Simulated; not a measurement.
```
Cu Ni N
1.0
     3.70213    0.00000    0.00000
     0.00000    3.70213    0.00000
     0.00000    0.00000    3.70213
Cu Ni N
1 3 1
Direct
  0.00000 0.00000 0.00000
  0.00000 0.50000 0.50000
  0.50000 0.50000 0.00000
  0.50000 0.00000 0.50000
  0.50000 0.50000 0.50000
```

Space group Pm-3m; the calculation finds a residual pressure of about 7 GPa at this fixed cell; spin-polarised. Net moment 0.8 μB in the 5-atom cell of the calculation; other magnetic orders weren't tried. The cell comes from a database of computed structures, not from a measurement.

Computed with DFT PBE, scalar-relativistic, plane waves, PAW.

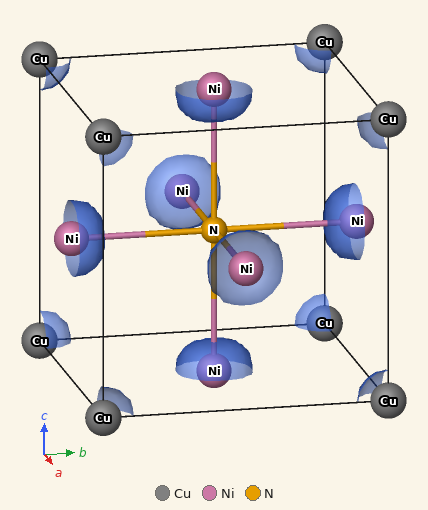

CuNi3N. Density of the Kohn–Sham states from −1.2 to 0.0 eV about the Fermi level (the filled states just under the Fermi level), scaled to one electron a cell: blue surface at 0.15 1/Å³, in the conventional cell seen slightly off an axis.

In a PAW calculation such maps are meaningful between the atoms, not at the nuclei.

**What is the character of these states?**

Löwdin projections on the PAW files' atomic orbitals give Ni 3d (80 %) and Cu 3d (15 %).
In space (atomic cells sized by Bader volumes) the density divides as Ni about 80 %, Cu about 15 % and N little.
It nearly vanishes midway along the shortest N–Ni contact.
It nearly vanishes midway along the shortest Cu–Ni contact.
Up and down spins contribute about equally.
Little of the density lies between the atoms' surroundings.

The run took 9.5 s on 2 threads of Arm Neoverse N1 (shared host), peak memory 0.45 GiB.
